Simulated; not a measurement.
Geometry relaxation, with input and output: MgTe

System: MgTe (2 atoms in the cell).
Method: DFT PBE, scalar-relativistic, plane waves, PAW, no spin polarisation.

The structure derives from a Materials Project entry. Figures and captions count atoms from 1; the log counts them from 0 in places.

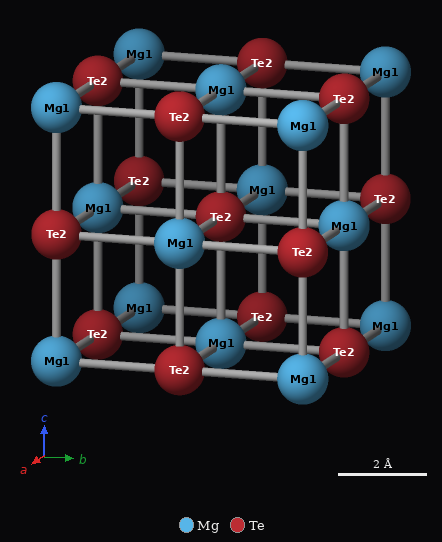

Figure 1. The starting structure (ball-and-stick view of the cell 4 times as large as that of the calculation, set on its symmetry axes, seen slightly off an axis; atoms are numbered from 1 in the order of the input). Near neighbours in the crystal (not all of them lie inside the picture): Mg has 6 Te at 2.97 Å; Te has 6 Mg at 2.97 Å.

Input file
```yaml
crystal:
  lattice:
    - [0.0, 2.97239522, 2.97239522]
    - [2.97239522, 0.0, 2.97239522]
    - [2.97239522, 2.97239522, 0.0]
  atoms:
    - { symbol: Mg, position: [0.0, 0.0, 0.0] }
    - { symbol: Te, position: [0.5, 0.5, 0.5] }
basis:
  ecutwfc: 420
kpoints:
  mp_grid: { grid: [10, 10, 10] }
hamiltonian:
  xc: pbe
scf:
  occupations: { method: gaussian, width: 0.02 }
output:
  forces: true
  stress: true
  eigenvalues: true
  write_density: true
  write_potential: true
  elf: true
  volumetric_format: npy
relax:
  adjacent_minimum: "off"
  f_tol: 0.005
  max_steps: 80
  cell: { stress_tol: 0.05 }
```

Run on 2 threads of Arm Neoverse V1, 24 GiB of memory available, shared host.

Launch command:
```bash
dft run input.yaml --threads 2 --pin off --max-ram 5120MiB --backend cpu --events-out ev --progress --plain --runs-dir out
```

What the program printed
```
Engine: dft, aarch64-unknown-linux-gnu
Pseudopotentials: kind: paw
Pseudopotential: Mg, paw, valence charge 10, recommended cutoff 420 eV (normal), Mg.paw
Pseudopotential: Te, paw, valence charge 16, recommended cutoff 420 eV (normal), Te.paw
Functional definition: PBE
  parameter kappa = 0.804
  parameter beta = 0.06672455060314922
  exchange = pbe_x(kappa = kappa, mu = beta*pi^2/3)
  correlation = pbe_c(beta = beta)
Crystal: 2 atoms, lattice volume = 52.523 Å³
Basis set: ecut = 420 eV, 965 PW (Γ), exchange–correlation on 60×60×60 points (8 copies of the dense FFT grid, shifted against one another)
Bands: 17, of which v1, the nominal top of the filled ones, is band 13 counted from 1 (12 counted from 0)
Symmetry: 48 space group operations
Space group: Fm-3m (ITA 225), of the structure as read, at distance tolerance 3.7e-5 Å
k-points: 47 of 1000
Non-local potential: Mg, projectors of the file, l = 0: 3, l = 1: 2, l = 2: 1
Non-local potential: Te, projectors of the file, l = 0: 2, l = 1: 2, l = 2: 2, l = 3: 2
PAW form: soft (Blöchl's): semilocal exchange-correlation on the pseudo side does not see the compensation charge
PAW one-centre angular grid: Mg, 110 points (default); XC on 64 Gauss nodes
PAW one-centre angular grid: Te, 590 points (default); XC on 64 Gauss nodes
Initial density: superposition of atomic densities (neutral atoms: chi_scale 0, normalization atom), corrected by the library's trained network
Initial wavefunctions: pseudopotential atomic-orbital guess
Functional: x = pbe(κ = 0.804, μ = 0.2195149727645171), c = pbe(β = 0.06672455060314922)
SCF iter   1: F=—  HF=-8905.395512 eV  |F-HF|=—  |Δ(HF+E_count)|=         —  Δρ=1.52e-3  dr2=1.99e-3  ethr=1.77e-3  ⟨swp⟩=6.0  Hψ=4250  notcnv=0
preconditioner: auto → none  [insulator: Δε(μ)=0.426 eV  Ē_g=9.520 eV  σ=0.020 eV  W_gap=1.00  n_scr=14 (ndim 8)  ℏωp=14.5 eV  f_vac=0.000  D(μ)=0.00/eV (n_scr^D=0)  ε∞_Penn≈3.3]
SCF iter   2: F=—  HF=-8905.393754 eV  |F-HF|=—  |Δ(HF+E_count)|=   1.76e-3  Δρ=6.51e-4  dr2=3.24e-4  ethr=7.66e-6  ⟨swp⟩=2.6  Hψ=2076  notcnv=0
SCF iter   3: F=—  HF=-8905.393831 eV  |F-HF|=—  |Δ(HF+E_count)|=   7.66e-5  Δρ=2.67e-4  dr2=5.24e-5  ethr=1.25e-6  ⟨swp⟩=2.0  Hψ=1373  notcnv=0
SCF iter   4: F=—  HF=-8905.393811 eV  |F-HF|=—  |Δ(HF+E_count)|=   2.03e-5  Δρ=1.01e-4  dr2=3.93e-6  ethr=2.01e-7  ⟨swp⟩=2.0  Hψ=1222  notcnv=0
iter 5 did not close the SCF: its close was put off for the readings that it lacked (scf_convergence_deferred on its scf_iter line)
SCF iter   5: F=-8905.393815 eV  HF=-8905.393815 eV  |F-HF|=4.26e-8  |Δ(HF+E_count)|=   4.65e-6  Δρ=9.95e-6  dr2=3.02e-8  ethr=1.51e-8  ⟨swp⟩=2.0  Hψ=1222  notcnv=0
SCF iter   6: F=-8905.393815 eV  HF=-8905.393815 eV  |F-HF|=2.55e-9  |Δ(HF+E_count)|=   5.41e-8  Δρ=2.44e-6  dr2=3.65e-9  ethr=1.16e-10  ⟨swp⟩=6.5  Hψ=5158  notcnv=0
SCF 1 converged in 6 iterations: F = -8905.393815 eV  dr2 = 3.65e-9
  greatest PAW one-centre occupation: 1.000 electrons in one spin orbital (limit 2), on the Mg atom at site 0 (counted from 0), in its partial waves of l = 0
relax step   1: F+E_penalty+E_count = -8905.39381542 eV  Δ(F+E_penalty+E_count) = +0.000e0 eV  max|allowed force component| = 1.404e-29 eV/Å  Δτ_max = 0.0000 Å  P = +0.725 GPa  Ω = 52.523 Å³  (6 SCF iters, dr2 threshold 1.00e-7 eV, accepted)
Crystal: 2 atoms, lattice volume = 53.577 Å³
Basis set: ecut = 420 eV, 1037 PW (Γ), exchange–correlation on 60×60×60 points (8 copies of the dense FFT grid, shifted against one another)
Initial density: handed on by an earlier stage of this run
Initial wavefunctions: those handed on with the density
iter 1 solved again at ethr=5.09e-7 eV; its pass at ethr=3.10e-3 eV (dr2=1.32e-4 eV) is discarded
SCF iter   1: F=—  HF=-8905.395427 eV  |F-HF|=—  |Δ(HF+E_count)|=         —  Δρ=4.65e-4  dr2=1.93e-4  ethr=5.09e-7  ⟨swp⟩=3.0  Hψ=5819  notcnv=0
preconditioner: auto → none  [insulator: Δε(μ)=0.460 eV  Ē_g=9.443 eV  σ=0.020 eV  W_gap=1.00  n_scr=14 (ndim 8)  ℏωp=14.3 eV  f_vac=0.000  D(μ)=0.00/eV (n_scr^D=0)  ε∞_Penn≈3.3]
SCF iter   2: F=—  HF=-8905.395350 eV  |F-HF|=—  |Δ(HF+E_count)|=   7.67e-5  Δρ=1.98e-4  dr2=2.21e-5  ethr=5.09e-7  ⟨swp⟩=2.0  Hψ=1512  notcnv=0
SCF iter   3: F=—  HF=-8905.395351 eV  |F-HF|=—  |Δ(HF+E_count)|=   3.65e-7  Δρ=8.17e-5  dr2=2.77e-6  ethr=8.51e-8  ⟨swp⟩=2.0  Hψ=987  notcnv=0
SCF iter   4: F=-8905.395352 eV  HF=-8905.395352 eV  |F-HF|=2.39e-8  |Δ(HF+E_count)|=   1.14e-6  Δρ=1.33e-5  dr2=1.06e-7  ethr=7.69e-10  ⟨swp⟩=9.0  Hψ=6329  notcnv=0
SCF 2 converged in 4 iterations: F = -8905.395352 eV  dr2 = 1.06e-7
relax step   2: F+E_penalty+E_count = -8905.39535188 eV  Δ(F+E_penalty+E_count) = -1.536e-3 eV  max|allowed force component| = 4.700e-29 eV/Å  Δτ_max = 0.0000 Å  P = -0.213 GPa  Ω = 53.577 Å³  energy of the carried Pulay correction = -9.592e-5 eV  (4 SCF iters, dr2 threshold 2.00e-7 eV, accepted)
Crystal: 2 atoms, lattice volume = 53.334 Å³
iter 1 solved again at ethr=3.93e-8 eV; its pass at ethr=3.10e-3 eV (dr2=1.02e-5 eV) is discarded
SCF iter   1: F=—  HF=-8905.395540 eV  |F-HF|=—  |Δ(HF+E_count)|=         —  Δρ=1.03e-4  dr2=1.05e-5  ethr=3.93e-8  ⟨swp⟩=3.0  Hψ=5388  notcnv=0
preconditioner: auto → none  [insulator: Δε(μ)=0.446 eV  Ē_g=9.457 eV  σ=0.020 eV  W_gap=1.00  n_scr=14 (ndim 8)  ℏωp=14.4 eV  f_vac=0.000  D(μ)=0.00/eV (n_scr^D=0)  ε∞_Penn≈3.3]
SCF iter   2: F=—  HF=-8905.395540 eV  |F-HF|=—  |Δ(HF+E_count)|=   1.96e-8  Δρ=4.07e-5  dr2=9.82e-7  ethr=3.93e-8  ⟨swp⟩=2.0  Hψ=1351  notcnv=0
SCF iter   3: F=—  HF=-8905.395540 eV  |F-HF|=—  |Δ(HF+E_count)|=   1.24e-7  Δρ=1.74e-5  dr2=1.30e-7  ethr=4.37e-10  ⟨swp⟩=11.0  Hψ=6581  notcnv=0
SCF iter   4: F=-8905.395540 eV  HF=-8905.395540 eV  |F-HF|=8.59e-10  |Δ(HF+E_count)|=   2.62e-8  Δρ=2.68e-6  dr2=4.40e-9  ethr=4.37e-10  ⟨swp⟩=9.0  Hψ=4713  notcnv=0
SCF 3 converged in 4 iterations: F = -8905.395540 eV  dr2 = 4.40e-9
relax step   3: F+E_penalty+E_count = -8905.39553993 eV  Δ(F+E_penalty+E_count) = -1.881e-4 eV  max|allowed force component| = 9.549e-30 eV/Å  Δτ_max = 0.0000 Å  P = -0.005 GPa  Ω = 53.334 Å³  energy of the carried Pulay correction = -7.396e-5 eV  (4 SCF iters, dr2 threshold 1.14e-7 eV, accepted)
Initial wavefunctions: pseudopotential atomic-orbital guess (no wavefunctions were taken with the density)
iter 1 solved again at ethr=6.12e-7 eV; its pass at ethr=3.10e-3 eV (dr2=1.59e-4 eV) is discarded
SCF iter   1: F=—  HF=-8905.395247 eV  |F-HF|=—  |Δ(HF+E_count)|=         —  Δρ=2.30e-4  dr2=6.17e-7  ethr=6.12e-7  ⟨swp⟩=3.0  Hψ=6410  notcnv=0
preconditioner: auto → none  [insulator: Δε(μ)=0.449 eV  Ē_g=9.459 eV  σ=0.020 eV  W_gap=1.00  n_scr=14 (ndim 8)  ℏωp=14.4 eV  f_vac=0.000  D(μ)=0.00/eV (n_scr^D=0)  ε∞_Penn≈3.3]
SCF iter   2: F=—  HF=-8905.395522 eV  |F-HF|=—  |Δ(HF+E_count)|=   2.74e-4  Δρ=1.15e-4  dr2=1.50e-7  ethr=2.37e-9  ⟨swp⟩=2.2  Hψ=1383  notcnv=0
SCF iter   3: F=—  HF=-8905.395611 eV  |F-HF|=—  |Δ(HF+E_count)|=   8.88e-5  Δρ=8.35e-6  dr2=2.36e-8  ethr=5.79e-10  ⟨swp⟩=2.8  Hψ=1293  notcnv=0
SCF iter   4: F=—  HF=-8905.395611 eV  |F-HF|=—  |Δ(HF+E_count)|=   3.18e-7  Δρ=1.55e-6  dr2=4.84e-10  ethr=9.07e-11  ⟨swp⟩=2.8  Hψ=1219  notcnv=0
SCF iter   5: F=-8905.395611 eV  HF=-8905.395611 eV  |F-HF|=1.09e-11  |Δ(HF+E_count)|=   1.28e-8  Δρ=1.62e-7  dr2=1.38e-11  ethr=1.00e-12  ⟨swp⟩=5.2  Hψ=4491  notcnv=0
SCF 4 converged in 5 iterations: F = -8905.395611 eV  dr2 = 1.38e-11
relax step   4: F+E_penalty+E_count = -8905.39561099 eV  Δ(F+E_penalty+E_count) = -7.106e-5 eV  max|allowed force component| = 1.121e-29 eV/Å  Δτ_max = 0.0000 Å  P = -0.006 GPa  Ω = 53.334 Å³  stress off target by 5.51e-3 GPa  SCF on the basis re-selected at this cell (its energy is not comparable with the rows above)  (5 SCF iters)
```

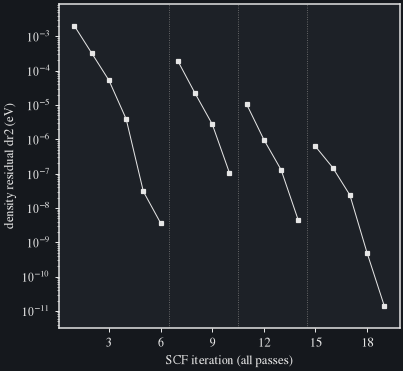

Figure 2. Convergence of the self-consistent field: density residual dr2 against the SCF iteration. The dotted lines part the SCF passes of the relaxation: geometry steps, rejected trials and re-solves on a re-selected basis. The passes take 6, 4, 4 and 5 iterations.

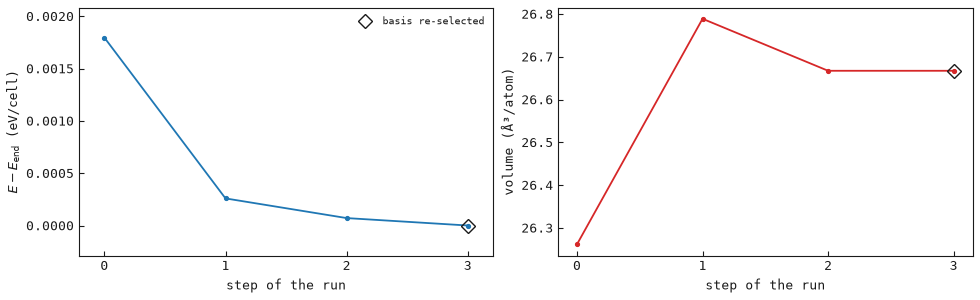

Figure 3. Progress of the relaxation, step by step (the first geometry is step 0 here and step 1 in the log).

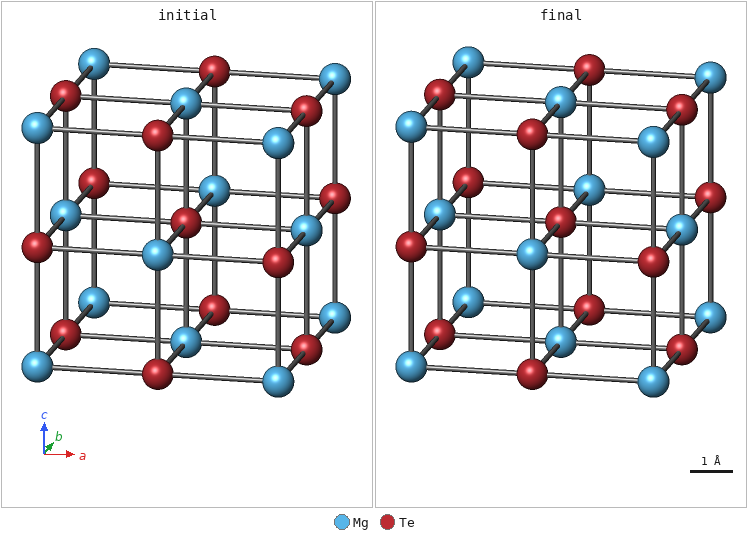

Figure 4. Before (left) and after (right) the relaxation, at one scale (ball-and-stick view of the cell 4 times as large as that of the calculation, set on its symmetry axes, seen slightly off an axis). The energy falls by 1.7 meV per cell of the calculation in 2 geometry steps. All forces vanish by symmetry, so only the cell relaxes. The pressure goes from 0.73 to −0.01 GPa. No atom moves by more than 0.005 Å relative to the cell. The drawn cell changes as follows: a = b = c 5.945 → 5.975 Å (+0.5 %); the volume changes by +1.5 %. Among the contacts that change: Mg1–Te2 2.972 → 2.988 Å. The space group stays Fm-3m (No. 225). A last SCF at the same geometry on a re-selected plane-wave basis shifts the energy by −0.1 meV per cell of the calculation. (Atoms are counted from 1 in the order of the input.)

```
basis re-selected at this cell: Δ(F+E_penalty+E_count) = -7.106e-5 eV, ΔP = -0.000 GPa vs the last step (what re-selecting the basis moved, of the pressure what is left beyond the Pulay correction that the steps carried, after the strain that the cell walked since its last selection, with what the two solves' SCF thresholds leave and, on support functions, any second-order correction that the steps lacked; it is no measure of the basis error at this ecutwfc). This SCF's stress stands 5.51e-3 GPa from its target on what of the cell is left free (relax.cell.stress_tol is 5.00e-2 GPa) and its largest allowed force component is 1.12e-29 eV/Å (relax.f_tol is 5.00e-3 eV/Å): within both
SCF converged after 5 iterations
Free energy (F): -8905.395611 eV
Harris-Foulkes:  -8905.395611 eV  (|F-HF|=1.09e-11)
Internal energy: -8905.395611 eV  (E = F + TS)
E sigma→0 (E₀):  -8905.395611 eV
Fermi energy:    7.718818 eV
--- Per-component energies (eV) ---
  E_band       = -605.142610
  E_kinetic    = 256.893436
  E_local      = -2807.556848  (includes V_loc(G=0)·N_el)
  E_nonlocal   = -214.440988
  E_hartree    = 1356.257200
  E_xc         = -153.619967
  E_vxc        = -142.077470  (∫ρ·V_xc dr)
  E_paw        = -4956.026795  (= ΣΔE_a)
  E_vpaw       = -410.475047  (= ΣTr[D̂ρ^β])
  E_aug_tail   = -0.000181  (compensation charges beyond the density's cutoff)
  E_ewald      = -2386.901468
  E_smearing   = -0.000000  (= −TS)
  E_closure    = -0.000000  (closes the sum)
  Σ components = -8905.395611   (vs F -8905.395611, Δ=0.00e0)
--- Forces (eV/Å), atoms counted from 1 ---
  atom   1  Mg    -0.00000000     0.00000000    -0.00000000
  atom   2  Te     0.00000000    -0.00000000     0.00000000
  max |Σ_I F_I| component: 2.18e-29 eV/Å
--- Stress (GPa, compression-positive) ---
       -0.005514      -0.000000       0.000000
       -0.000000      -0.005514      -0.000000
       -0.000000      -0.000000      -0.005514
  P = ⅓ Tr σ = -0.0055 GPa (-0.055 kbar)
--- Band table (eV; the first three rows and the last of 47) ---
  k-point 0: bands = ["-68.6233", "-35.3763", "-35.3763", "-35.3763", "-28.2037", "-28.2037", "-28.1932", "-28.1932", "-28.1932", "-3.8465", "7.4939", "7.4939", "7.4939", "9.5978", "13.5370", "13.5370", "13.5370"]
  k-point 1: bands = ["-68.6233", "-35.3763", "-35.3763", "-35.3763", "-28.2037", "-28.2037", "-28.1932", "-28.1931", "-28.1931", "-3.7653", "6.6321", "7.4360", "7.4360", "10.2779", "13.3594", "13.6798", "13.6798"]
  k-point 2: bands = ["-68.6233", "-35.3766", "-35.3763", "-35.3763", "-28.2036", "-28.2036", "-28.1930", "-28.1927", "-28.1927", "-3.5354", "5.2474", "7.2973", "7.2973", "10.8731", "13.2520", "13.2520", "13.6182"]
  k-point 46: bands = ["-68.6233", "-35.3769", "-35.3768", "-35.3767", "-28.2042", "-28.2028", "-28.1928", "-28.1918", "-28.1906", "-2.3871", "4.0487", "4.6775", "4.8693", "10.2847", "12.9089", "13.2698", "15.0045"]
--- Relaxed structure (3 steps of the walk, 3 accepted, 1 SCFs on fresh bases) ---
  F+E_penalty+E_count = -8905.39561099 eV   max|allowed force component| = 1.121e-29 eV/Å   (the final SCF, on the basis selected at the relaxed cell)
  cell:  # Å, volume = 53.3343 Å³
    - [2.547686016447792e-35, 2.987620580114304, 2.987620580114304]
    - [2.987620580114304, -2.038148813158236e-34, 2.987620580114304]
    - [2.987620580114304, 2.987620580114304, 5.859677837829929e-34]
  atoms:
    - { symbol: Mg, position: [4.218351020309856e-36, -4.7245531426866235e-36, -8.774170122150719e-36] }
    - { symbol: Te, position: [0.5, 0.5, 0.5] }
```

Trajectory as extended XYZ (Å, eV, eV/Å), 4 frames, from step=1 to step=4
```
2
Lattice="0.0000 2.9724 2.9724 2.9724 0.0000 2.9724 2.9724 2.9724 0.0000" Properties=species:S:1:pos:R:3:forces:R:3 step=1 energy=-8905.39381 pressure_GPa=0.73
Mg    0.0000    0.0000    0.0000    0.0000   0.0000   0.0000
Te    2.9724    2.9724    2.9724    0.0000   0.0000   0.0000
2
Lattice="0.0000 2.9922 2.9922 2.9922 0.0000 2.9922 2.9922 2.9922 0.0000" Properties=species:S:1:pos:R:3:forces:R:3 step=2 energy=-8905.39535 pressure_GPa=-0.21
Mg    0.0000    0.0000    0.0000    0.0000   0.0000   0.0000
Te    2.9922    2.9922    2.9922    0.0000   0.0000   0.0000
2
Lattice="0.0000 2.9876 2.9876 2.9876 0.0000 2.9876 2.9876 2.9876 0.0000" Properties=species:S:1:pos:R:3:forces:R:3 step=3 energy=-8905.39554 pressure_GPa=-0.01
Mg    0.0000    0.0000    0.0000    0.0000   0.0000   0.0000
Te    2.9876    2.9876    2.9876    0.0000   0.0000   0.0000
2
Lattice="0.0000 2.9876 2.9876 2.9876 0.0000 2.9876 2.9876 2.9876 0.0000" Properties=species:S:1:pos:R:3:forces:R:3 step=4 energy=-8905.39561 pressure_GPa=-0.01
Mg    0.0000    0.0000    0.0000    0.0000   0.0000   0.0000
Te    2.9876    2.9876    2.9876    0.0000   0.0000   0.0000
```

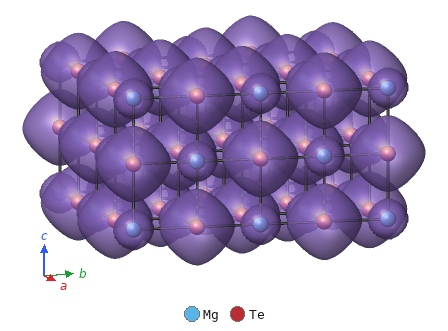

Figure 5. Isosurface of the valence electron density at 0.15 e/Å³ (purple), seen slightly off an axis. Sticks mark near contacts. The outline is the cell set on symmetry axes. At this value the density breaks into separate islands; it holds about 90 % of the electrons treated as valence (semicore included). It is pinched off along the Mg–Te (2.99 Å) contacts. On the grid the lowest density along these lines, outside the cores, is 0.13 e/Å³ (Mg–Te, 2.99 Å). The fields are those of the smooth PAW valence density.

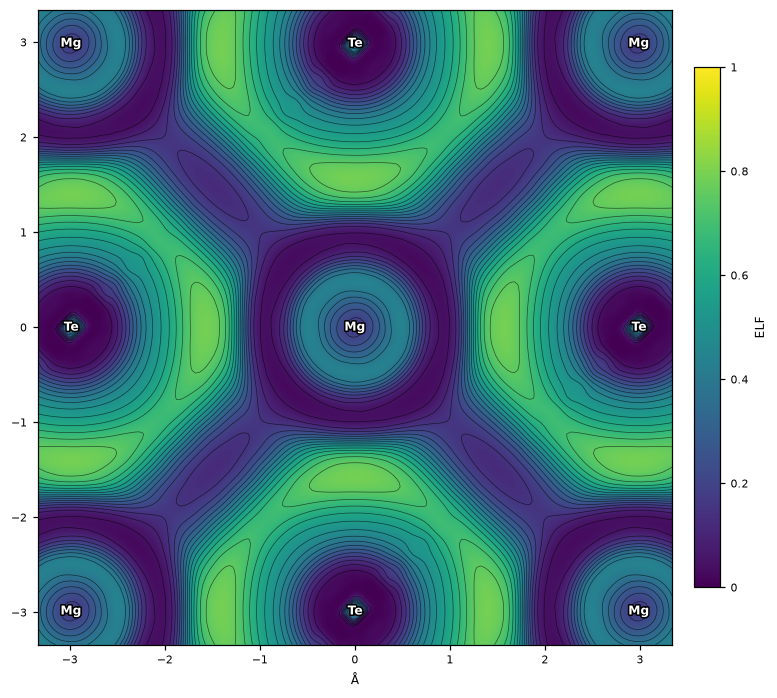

Figure 6. ELF on the (010) plane of the conventional cell. The section cuts through Mg and Te sites. Mg–Te (2.99 Å): the ELF is about 0.80 at the midpoint.

Results in brief

```json
{"quantity": "outcome", "value": "converged"}
{"quantity": "space group (tolerance 0.01 Å)", "value": "Fm-3m (225)"}
{"quantity": "electrons treated", "value": "26"}
{"quantity": "free energy", "value": "−8905.3956 eV"}
{"quantity": "Fermi energy", "value": "7.719 eV"}
{"quantity": "gap on the k-point mesh", "value": "0.45 eV"}
{"quantity": "pressure", "value": "−0.01 GPa"}
{"quantity": "final volume", "value": "53.33 Å³"}
{"quantity": "largest force (length of the vector) at the end", "value": "under 0.001 eV/Å"}
{"quantity": "final cell", "value": "a = 4.225 Å, b = 4.225 Å, c = 4.225 Å, α = 60.00°, β = 60.00°, γ = 60.00°"}
{"quantity": "wall time", "value": "6.3 s (CPU time 12 s)"}
{"quantity": "peak memory", "value": "0.41 GiB"}
```
